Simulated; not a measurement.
# SiO2: what the fields show

The calculation's input:

```
crystal:
  lattice:
    - [-2.7925130484, 2.7925130484, 5.587805276]
    - [2.7925130484, -2.7925130484, 5.587805276]
    - [2.7925130484, 2.7925130484, -5.587805276]
  atoms:
    - { symbol: Si, position: [0.375, 0.9843734648, 0.1093734648] }
    - { symbol: Si, position: [0.7343734648, 0.125, 0.1093734648] }
    - { symbol: Si, position: [0.0156265352, 0.625, 0.8906265352] }
    - { symbol: Si, position: [0.875, 0.2656265352, 0.8906265352] }
    - { symbol: O, position: [0.7156245446, 0.2843754554, 0.0] }
    - { symbol: O, position: [0.2843754554, 0.7156245446, 0.0] }
    - { symbol: O, position: [0.8648958886, 0.3648958886, 0.5] }
    - { symbol: O, position: [0.8851041114, 0.8851041114, 0.0] }
    - { symbol: O, position: [0.1148958886, 0.1148958886, 0.0] }
    - { symbol: O, position: [0.0343754554, 0.5343754554, 0.0687509109] }
    - { symbol: O, position: [0.4656245446, 0.9656245446, 0.9312490891] }
    - { symbol: O, position: [0.6351041114, 0.1351041114, 0.5] }
basis:
  ecutwfc: 420
kpoints:
  mp_grid: { grid: [6, 6, 6] }
hamiltonian:
  xc: lda
scf:
  occupations: { method: gaussian, width: 0.05 }
output:
  forces: true
  stress: true
  eigenvalues: true
  write_density: true
  write_potential: true
  elf: true
  volumetric_format: npy
```

Run with:

```sh
dft run input.yaml --threads 2 --pin off --max-ram 5120MiB --backend cpu --events-out ev --progress --plain --runs-dir out
```

Below, planes, directions and counts refer to the conventional cell (a = 5.59 Å, b = 5.59 Å, c = 11.18 Å, α = 90.00°, β = 90.00°, γ = 90.00°).

Space group I4₁22; a structure from a database of computed crystals, not necessarily the ambient phase.

These are results of DFT LDA, scalar-relativistic, plane waves, PAW, not measurements.

In a PAW calculation such maps are meaningful between the atoms, not at the nuclei.

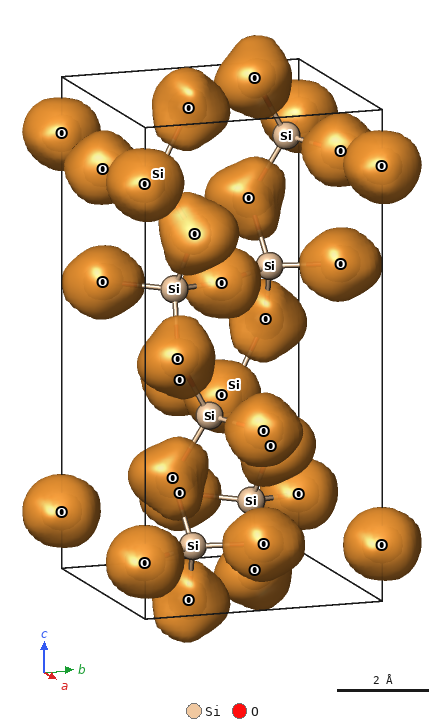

Figure 1. Isosurface of the electron localisation function at 0.75 (orange), seen slightly off an axis. Core shells and regions of very low density are left out. Sticks mark near contacts.

Q: What do the ELF domains correspond to?

A: At this value the surface marks out 16 regions on O in which the atom's valence shell and bonds are merged, counted in one cell of 24 atoms. Regions shared between cells count once. Profiles from the grid: Si–O (1.61 Å): the ELF peaks at about 0.85 between the atoms, as expected for a short, strongly polar bond.

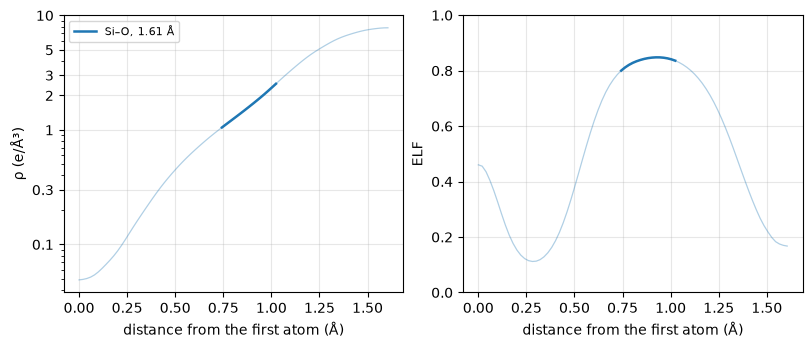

Figure 2. Valence pseudo-density and ELF along straight lines between neighbouring atoms. Thin, pale parts lie inside the atomic spheres.

Q: What can be read from the curves?

A: Si–O (1.61 Å): ρ at the midpoint is about 1.3 e/Å³; the ELF peaks at about 0.85 between the atoms (a polar covalent bond).

Q: Metal or insulator at this level of theory?

A: It is gapped, with a Kohn–Sham gap of 4.8 eV on the k-point mesh, an upper bound to the gap of this method.

The LDA single point behind this (12 atoms in its input) needed 14 s of wall time on 2 threads of Arm Neoverse V1, with a peak memory of 0.48 GiB. The host was shared, so the time is rough. The program was a development build.
